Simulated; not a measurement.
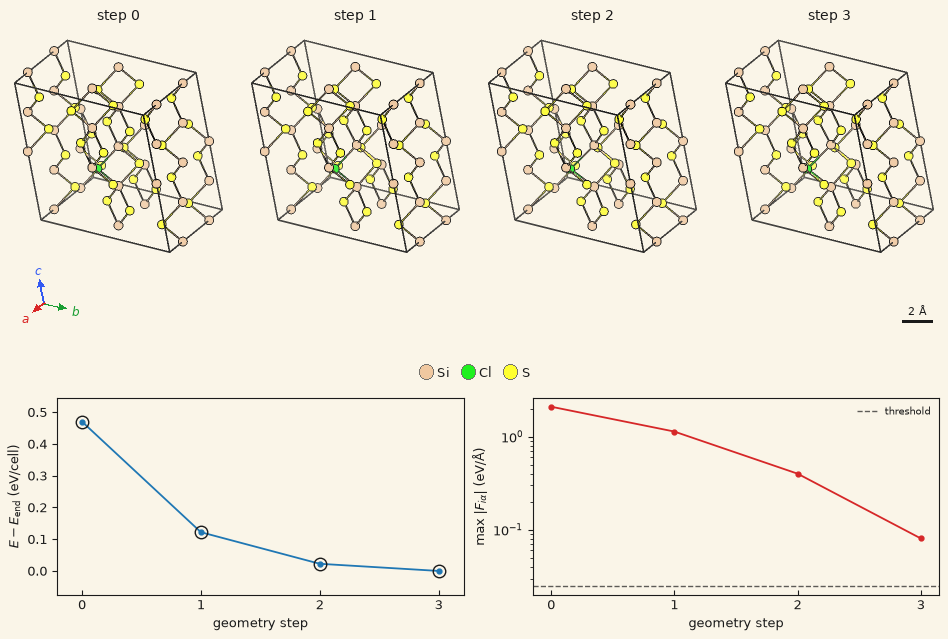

Frames of a relaxation of a defect cell of composition Si16S31Cl, marked on the history of the run. A ball-and-stick model of the cell of the calculation (origin shifted), seen slightly off an axis.

Case: Cl on a S site (j), charge +0, atoms relaxed at the host's cell.

Computed with DFT PBE, scalar-relativistic, plane waves, PAW. Settings: plane-wave cutoff 420 eV; k-point mesh 2 × 2 × 2; occupations gaussian; smearing width 0.01 eV; collinear spin; atoms relaxed in a fixed cell; force threshold 0.025 eV/Å; at most 45 steps.

**Describe the path.**

The run was cut off at its time limit before it had confirmed the relaxation, so the last structure need not be the relaxed one. The largest moves, 0.15 Å, are those of Si atoms. By element the largest moves are Si 0.15 Å, Cl 0.09 Å, S 0.08 Å. The cell doesn't change. Near-neighbour distances that change, for instance: Cl–Si 2.149 → 2.371 Å, S–Si 2.149 → 2.170 Å, S–Si 2.149 → 2.143 Å. Bond angles that change, for instance: Si–S–Si 81.2° → 86.7°, Cl–Si–S 114.9° → 111.3°, S–Si–S 114.9° → 118.5°. After 3 geometry steps the energy has fallen by 0.470 eV per cell of the calculation. The largest force component goes from 2.1 to 0.081 eV/Å. From step 0 to 1: Si atoms move most (0.13 Å), energy −0.348 eV per cell of the calculation. From step 1 to 2: the Cl atom moves most (0.12 Å), energy −99.5 meV per cell of the calculation. From step 2 to 3: an S atom moves most (0.04 Å), energy −22.5 meV per cell of the calculation.

The PBE relaxation behind this (48 atoms in its input) was stopped at its time limit after 8.2 min of wall time on 4 threads (processor not recorded). Launch command: `dft run input.yaml --threads 4 --pin off --max-ram 6144MiB --backend cpu --events-out ev --progress --plain --runs-dir out`. The program was a development build.
